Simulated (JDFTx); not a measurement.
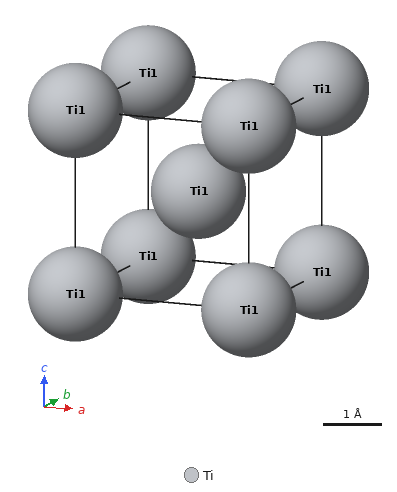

Fig. 1: The starting structure (spheres-only view of the cell 2 times as large as that of the calculation, set on its symmetry axes, seen slightly off an axis; atoms are numbered from 1 in the order of the input).

**Ti: geometry relaxation (part 1 of 2)**

Ti (1 atom in the cell), computed with Kohn-Sham DFT of a periodic cell, LDA, PseudoDojo-SR-LDA-0.4.1-standard, no spin polarisation (JDFTx 1.7.0 (patched build)).

The structure derives from an entry of the Crystallography Open Database.

**The input**
```
lattice \
   -3.1010405705     3.1010405705     3.1010405705 \
    3.1010405705    -3.1010405705     3.1010405705 \
    3.1010405705     3.1010405705    -3.1010405705
coords-type Lattice
ion Ti     0.0000000000     0.0000000000     0.0000000000 1

ion-species pseudo/Ti.upf
elec-cutoff 42
elec-ex-corr lda-PW
kpoint-folding 11 11 11
elec-smearing Fermi 0.0018374661
elec-n-bands 11
electronic-SCF nIterations 100 energyDiffThreshold 1e-09
electronic-minimize nIterations 30 energyDiffThreshold 1e-7
forces-output-coords Cartesian
lattice-minimize nIterations 40 energyDiffThreshold 1e-6

dump-name run.$VAR
dump End Ecomponents EigStats BandEigs Kpoints Forces Stress
```

Command:
```bash
jdftx -c 1 -i Ti.in -o Ti.out
```

**The program's output**
```
*************** JDFTx 1.7.0 (patched build) ***************

Input parsed successfully to the following command list (including defaults):
[... the input with its defaults ...]

---------- Setting up symmetries ----------

Found 48 point-group symmetries of the bravais lattice
Found 48 space-group symmetries with basis
Applied RMS atom displacement 0 bohrs to make symmetries exact.

---------- Initializing the Grid ----------
R =
[     -3.10104      3.10104      3.10104  ]
[      3.10104     -3.10104      3.10104  ]
[      3.10104      3.10104     -3.10104  ]
unit cell volume = 119.284
G =
[ -2.74533e-17    1.01308    1.01308  ]
[    1.01308 -2.74533e-17    1.01308  ]
[    1.01308    1.01308 -2.74533e-17  ]
Minimum fftbox size, Smin = [  32  32  32  ]
Chosen fftbox size, S = [  32  32  32  ]

---------- Exchange Correlation functional ----------
Initalized Slater LDA exchange.
Initalized Perdew-Wang LDA correlation.

---------- Setting up pseudopotentials ----------
Width of ionic core gaussian charges (only for fluid interactions / plotting) set to 0

Reading pseudopotential file 'pseudo/Ti.upf':
  'Ti' pseudopotential, 'SLA  PW   NOGX NOGC' functional
  Generated using ONCVPSP code by D. R. Hamann
  12 valence electrons, 4 orbitals, 6 projectors, 1001 radial grid points, with lMax = 2
    3S    l: 0   occupation:  2.0   eigenvalue: -2.288285
    3P    l: 1   occupation:  6.0   eigenvalue: -1.425511
    3D    l: 2   occupation:  2.0   eigenvalue: -0.164055
    4S    l: 0   occupation:  2.0   eigenvalue: -0.168820
  Core radius for overlap checks: 1.61 bohrs.

Initialized 1 species with 1 total atoms.

Folded 1 k-points by 11x11x11 to 1331 k-points.

---------- Setting up k-points, bands, fillings ----------
Reduced to 56 k-points under symmetry.
Computing the number of bands and number of electrons
Calculating initial fillings.
nElectrons:  12.000000   nBands: 11   nStates: 56

----- Setting up reduced wavefunction bases (one per k-point) -----
average nbasis = 1551.176 , ideal nbasis = 1550.780

---------- Setting up ewald sum ----------
Optimum gaussian width for ewald sums = 1.936223 bohr.
Real space sum over 2197 unit cells with max indices [  6  6  6  ]
Reciprocal space sum over 2197 terms with max indices [  6  6  6  ]

---------- Allocating electronic variables ----------
Initializing wave functions:  linear combination of atomic orbitals
Note: number of bands (11) exceeds available atomic orbitals (10)
Ti pseudo-atom occupations:   s ( 2 2 )  p ( 6 )  d ( 2 )
	FillingsUpdate:  mu: +0.520212624  nElectrons: 12.000000
LCAOMinimize: Iter:   0  F: -58.3213332298453793  |grad|_K:  7.115e-04  alpha:  1.000e+00
	FillingsUpdate:  mu: +0.511762706  nElectrons: 12.000000
LCAOMinimize: Iter:   1  F: -58.3224374864537580  |grad|_K:  1.063e-06  alpha:  6.526e-01  linmin:  6.729e-03  cgtest: -5.768e-02
	FillingsUpdate:  mu: +0.511762926  nElectrons: 12.000000
LCAOMinimize: Iter:   2  F: -58.3224374901983253  |grad|_K:  5.889e-08  alpha:  9.835e-01  linmin:  5.169e-03  cgtest:  3.318e-02
	FillingsUpdate:  mu: +0.511763566  nElectrons: 12.000000
LCAOMinimize: Iter:   3  F: -58.3224374902058216  |grad|_K:  7.105e-09  alpha:  6.219e-01  linmin: -7.567e-02  cgtest:  6.583e-01
LCAOMinimize: Encountered beta<0, resetting CG.
LCAOMinimize: Converged (|Delta F|<1.000000e-06 for 2 iters).

--------- Lattice Minimization ---------

-------- Electronic minimization -----------
Will mix electronic density at each iteration.
	FillingsUpdate:  mu: +0.511763566  nElectrons: 12.000000
	FillingsUpdate:  mu: +0.489405666  nElectrons: 12.000000
SCF: Cycle:  0   F: -58.340617424807817   dF: -1.818e-02   |Residual|: 1.355e-01   |deigs|: 4.554e-02
	FillingsUpdate:  mu: +0.464535706  nElectrons: 12.000000
SCF: Cycle:  1   F: -58.362231220484361   dF: -2.161e-02   |Residual|: 1.642e-02   |deigs|: 4.354e-02
	FillingsUpdate:  mu: +0.461232395  nElectrons: 12.000000
SCF: Cycle:  2   F: -58.362683611593610   dF: -4.524e-04   |Residual|: 8.779e-03   |deigs|: 5.228e-03
	FillingsUpdate:  mu: +0.462449744  nElectrons: 12.000000
SCF: Cycle:  3   F: -58.362693744767519   dF: -1.013e-05   |Residual|: 5.325e-03   |deigs|: 2.463e-03
	FillingsUpdate:  mu: +0.461799815  nElectrons: 12.000000
SCF: Cycle:  4   F: -58.362720013573735   dF: -2.627e-05   |Residual|: 1.006e-03   |deigs|: 1.154e-03
	FillingsUpdate:  mu: +0.461967125  nElectrons: 12.000000
SCF: Cycle:  5   F: -58.362720650981984   dF: -6.374e-07   |Residual|: 1.074e-03   |deigs|: 2.490e-04
	FillingsUpdate:  mu: +0.461740044  nElectrons: 12.000000
SCF: Cycle:  6   F: -58.362723199595997   dF: -2.549e-06   |Residual|: 3.383e-04   |deigs|: 3.785e-04
	FillingsUpdate:  mu: +0.461739420  nElectrons: 12.000000
SCF: Cycle:  7   F: -58.362723316737274   dF: -1.171e-07   |Residual|: 4.008e-04   |deigs|: 1.464e-05
	FillingsUpdate:  mu: +0.461751040  nElectrons: 12.000000
SCF: Cycle:  8   F: -58.362723365518946   dF: -4.878e-08   |Residual|: 3.519e-04   |deigs|: 2.405e-05
	FillingsUpdate:  mu: +0.461701395  nElectrons: 12.000000
SCF: Cycle:  9   F: -58.362722983815885   dF: +3.817e-07   |Residual|: 8.338e-04   |deigs|: 9.790e-05
	FillingsUpdate:  mu: +0.461703822  nElectrons: 12.000000
SCF: Cycle: 10   F: -58.362722990792761   dF: -6.977e-09   |Residual|: 8.564e-04   |deigs|: 1.235e-05
	FillingsUpdate:  mu: +0.461725986  nElectrons: 12.000000
SCF: Cycle: 11   F: -58.362723146400711   dF: -1.556e-07   |Residual|: 7.175e-04   |deigs|: 4.199e-05
	FillingsUpdate:  mu: +0.461737678  nElectrons: 12.000000
SCF: Cycle: 12   F: -58.362723227565638   dF: -8.116e-08   |Residual|: 6.320e-04   |deigs|: 2.360e-05
	FillingsUpdate:  mu: +0.461746510  nElectrons: 12.000000
SCF: Cycle: 13   F: -58.362723282492141   dF: -5.493e-08   |Residual|: 5.541e-04   |deigs|: 1.712e-05
	FillingsUpdate:  mu: +0.461763912  nElectrons: 12.000000
SCF: Cycle: 14   F: -58.362723373348025   dF: -9.086e-08   |Residual|: 4.253e-04   |deigs|: 3.144e-05
	FillingsUpdate:  mu: +0.461780948  nElectrons: 12.000000
SCF: Cycle: 15   F: -58.362723436806995   dF: -6.346e-08   |Residual|: 2.916e-04   |deigs|: 3.100e-05
	FillingsUpdate:  mu: +0.461804676  nElectrons: 12.000000
SCF: Cycle: 16   F: -58.362723487028845   dF: -5.022e-08   |Residual|: 9.762e-05   |deigs|: 4.328e-05
	FillingsUpdate:  mu: +0.461815910  nElectrons: 12.000000
SCF: Cycle: 17   F: -58.362723494771103   dF: -7.742e-09   |Residual|: 6.048e-06   |deigs|: 2.094e-05
	FillingsUpdate:  mu: +0.461816076  nElectrons: 12.000000
SCF: Cycle: 18   F: -58.362723495799486   dF: -1.028e-09   |Residual|: 9.776e-06   |deigs|: 2.712e-06
	FillingsUpdate:  mu: +0.461815894  nElectrons: 12.000000
SCF: Cycle: 19   F: -58.362723496209114   dF: -4.096e-10   |Residual|: 1.433e-05   |deigs|: 8.041e-06
	FillingsUpdate:  mu: +0.461811353  nElectrons: 12.000000
SCF: Cycle: 20   F: -58.362723496338312   dF: -1.292e-10   |Residual|: 1.029e-05   |deigs|: 1.311e-05
SCF: Converged (|Delta E|<1.000000e-09 for 2 iters).

Setting wave functions to eigenvectors of Hamiltonian
# Lattice vectors:
R =
[     -3.10104      3.10104      3.10104  ]
[      3.10104     -3.10104      3.10104  ]
[      3.10104      3.10104     -3.10104  ]
unit cell volume = 119.284

# Strain tensor in Cartesian coordinates:
[            0            0            0  ]
[            0            0            0  ]
[            0            0            0  ]

# Stress tensor in Cartesian coordinates [Eh/a0^3]:
[   0.00037086            0            0  ]
[            0   0.00037086            0  ]
[            0            0   0.00037086  ]

# Ionic positions in lattice coordinates:
ion Ti   0.000000000000000   0.000000000000000   0.000000000000000 1

# Forces in Cartesian coordinates:
force Ti   0.000000000000000  -0.000000000000000  -0.000000000000000 1

# Energy components:
   Eewald =      -42.2478846064201576
       EH =       12.2395726189049121
     Eloc =      -44.5206437858057029
      Enl =        0.2896161201809842
      Exc =       -8.6188420914456927
 Exc_core =        0.9775618181984064
       KE =       23.5186891987918152
-------------------------------------
     Etot =      -58.3619307275954355
       TS =        0.0007927687428728
-------------------------------------
        F =      -58.3627234963383117

LatticeMinimize: Iter:   0  F: -58.362723496338312  |grad|_K:  1.557e-02

#--- Lowdin population analysis ---
# oxidation-state Ti +0.118

-------- Electronic minimization -----------
Will mix electronic density at each iteration.
	FillingsUpdate:  mu: +0.461811353  nElectrons: 12.000000
	FillingsUpdate:  mu: +0.464687601  nElectrons: 12.000000
SCF: Cycle:  0   F: -58.362959262759986   dF: -1.499e-05   |Residual|: 7.845e-04   |deigs|: 2.194e-05
	FillingsUpdate:  mu: +0.464843569  nElectrons: 12.000000
SCF: Cycle:  1   F: -58.362960018648685   dF: -7.559e-07   |Residual|: 1.835e-04   |deigs|: 2.538e-04
	FillingsUpdate:  mu: +0.464873418  nElectrons: 12.000000
SCF: Cycle:  2   F: -58.362960054276371   dF: -3.563e-08   |Residual|: 9.358e-05   |deigs|: 4.544e-05
	FillingsUpdate:  mu: +0.464870528  nElectrons: 12.000000
SCF: Cycle:  3   F: -58.362960058585372   dF: -4.309e-09   |Residual|: 2.911e-05   |deigs|: 1.048e-05
	FillingsUpdate:  mu: +0.464873038  nElectrons: 12.000000
SCF: Cycle:  4   F: -58.362960060500320   dF: -1.915e-09   |Residual|: 8.133e-06   |deigs|: 7.214e-06
	FillingsUpdate:  mu: +0.464873173  nElectrons: 12.000000
SCF: Cycle:  5   F: -58.362960060781482   dF: -2.812e-10   |Residual|: 8.714e-06   |deigs|: 4.256e-06
	FillingsUpdate:  mu: +0.464873187  nElectrons: 12.000000
SCF: Cycle:  6   F: -58.362960060890863   dF: -1.094e-10   |Residual|: 9.353e-06   |deigs|: 4.231e-06
SCF: Converged (|Delta E|<1.000000e-09 for 2 iters).

Setting wave functions to eigenvectors of Hamiltonian
LatticeMinimize: 	Wolfe criterion not satisfied: alpha: 1  (E-E0)/|gdotd0|: -0.97641  gdotd/gdotd0: 0.951286 (taking cubic step)

-------- Electronic minimization -----------
Will mix electronic density at each iteration.
	FillingsUpdate:  mu: +0.464873187  nElectrons: 12.000000
	FillingsUpdate:  mu: +0.470662168  nElectrons: 12.000000
SCF: Cycle:  0   F: -58.363396410364373   dF: -6.075e-05   |Residual|: 1.605e-03   |deigs|: 6.061e-05
	FillingsUpdate:  mu: +0.470979819  nElectrons: 12.000000
SCF: Cycle:  1   F: -58.363399458018108   dF: -3.048e-06   |Residual|: 3.747e-04   |deigs|: 5.167e-04
	FillingsUpdate:  mu: +0.471041030  nElectrons: 12.000000
SCF: Cycle:  2   F: -58.363399594224454   dF: -1.362e-07   |Residual|: 1.904e-04   |deigs|: 9.305e-05
	FillingsUpdate:  mu: +0.471034389  nElectrons: 12.000000
SCF: Cycle:  3   F: -58.363399611211982   dF: -1.699e-08   |Residual|: 5.654e-05   |deigs|: 2.178e-05
	FillingsUpdate:  mu: +0.471039561  nElectrons: 12.000000
SCF: Cycle:  4   F: -58.363399619116393   dF: -7.904e-09   |Residual|: 1.642e-05   |deigs|: 1.119e-05
	FillingsUpdate:  mu: +0.471040499  nElectrons: 12.000000
SCF: Cycle:  5   F: -58.363399620052434   dF: -9.360e-10   |Residual|: 2.130e-05   |deigs|: 3.139e-06
	FillingsUpdate:  mu: +0.471039395  nElectrons: 12.000000
SCF: Cycle:  6   F: -58.363399620574718   dF: -5.223e-10   |Residual|: 1.657e-05   |deigs|: 4.054e-06
SCF: Converged (|Delta E|<1.000000e-09 for 2 iters).

Setting wave functions to eigenvectors of Hamiltonian
# Lattice vectors:
R =
[     -3.08408      3.08408      3.08408  ]
[      3.08408     -3.08408      3.08408  ]
[      3.08408      3.08408     -3.08408  ]
unit cell volume = 117.337

# Strain tensor in Cartesian coordinates:
[  -0.00547011            0            0  ]
[            0  -0.00547011            0  ]
[            0            0  -0.00547011  ]

# Stress tensor in Cartesian coordinates [Eh/a0^3]:
[  0.000322746            0            0  ]
[            0  0.000322746            0  ]
[            0            0  0.000322746  ]

# Ionic positions in lattice coordinates:
ion Ti   0.000000000000000   0.000000000000000   0.000000000000000 1

# Forces in Cartesian coordinates:
force Ti   0.000000000000000  -0.000000000000000   0.000000000000000 1

# Energy components:
   Eewald =      -42.4802564280173698
       EH =       12.1300651324870916
     Eloc =      -44.1898329405450525
      Enl =        0.2887123772993104
      Exc =       -8.6257223942904719
 Exc_core =        0.9775618549149486
       KE =       23.5368360636709433
-------------------------------------
     Etot =      -58.3626363344806123
       TS =        0.0007632860941034
-------------------------------------
        F =      -58.3633996205747181

LatticeMinimize: Iter:   1  F: -58.363399620574718  |grad|_K:  1.332e-02  alpha:  3.000e+00  linmin: -1.000e+00

#--- Lowdin population analysis ---
# oxidation-state Ti +0.115
```
